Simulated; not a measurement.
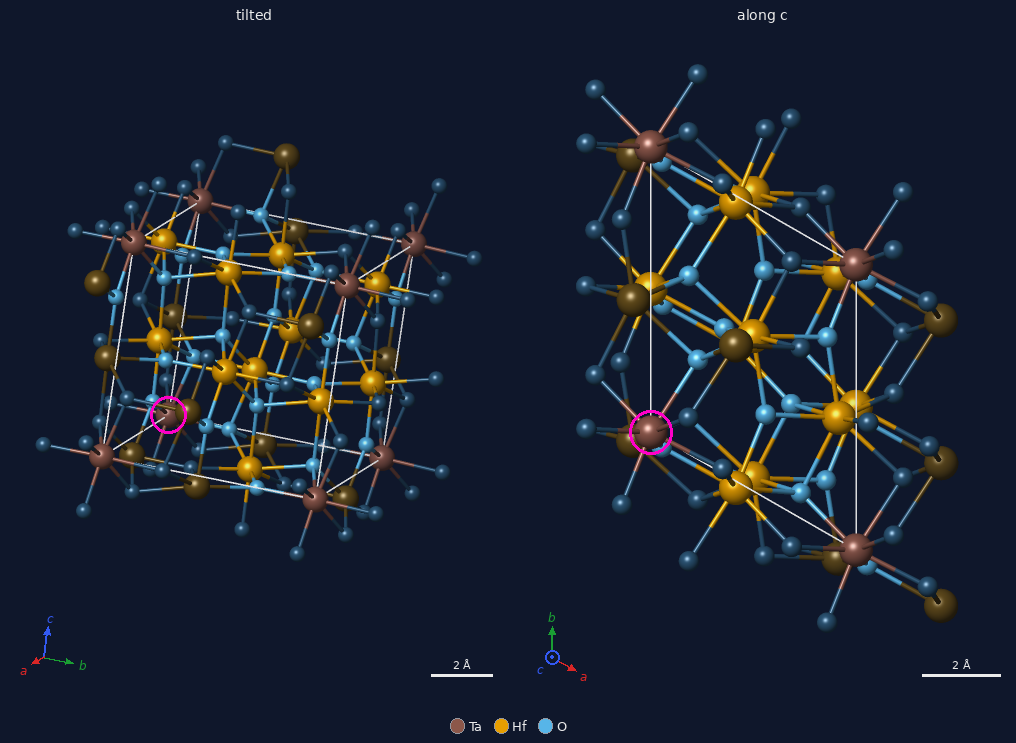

The image is a ball-and-stick drawing of a crystal, viewed slightly off an axis and along the c axis. Lines trace the edges of the simulation cell. Outside the box, the atoms bonded to those within are drawn, in fainter colours.

Lattice: a = 6.78 Å, b = 7.33 Å, c = 7.33 Å, α = 90.57°, β = 116.24°, γ = 116.24°.

Treated as bonds: Hf–O up to 2.69 Å, O–Ta up to 3.07 Å (cut-off distances).

The composition is Hf7TaO16.

Q: Which atoms are bonded to Hf?

A: Each Hf has seven O at about 2.0 to 2.3 Å. Some metal-metal contacts may not be counted.

Q: What element is marked by the ring, and how is it coordinated?

A: It is the only tantalum atom in the cell, bonded to seven O at about 2.0 to 2.3 Å.

Q: Describe the connectivity.

A: The bonds build a three-dimensional framework.

Its origin is a structure listed in the Materials Project, repeated into a supercell with a point defect put in. The atoms were relaxed in a fixed cell with the program, DFT PBE, scalar-relativistic, plane waves, PAW.

Run time: the PBE relaxation behind this (24 atoms in its input) took 76 s (wall time) on 8 threads of Arm Neoverse V2, with a peak memory of 2 GiB. The host was shared, so the time is rough. The program was a development build.
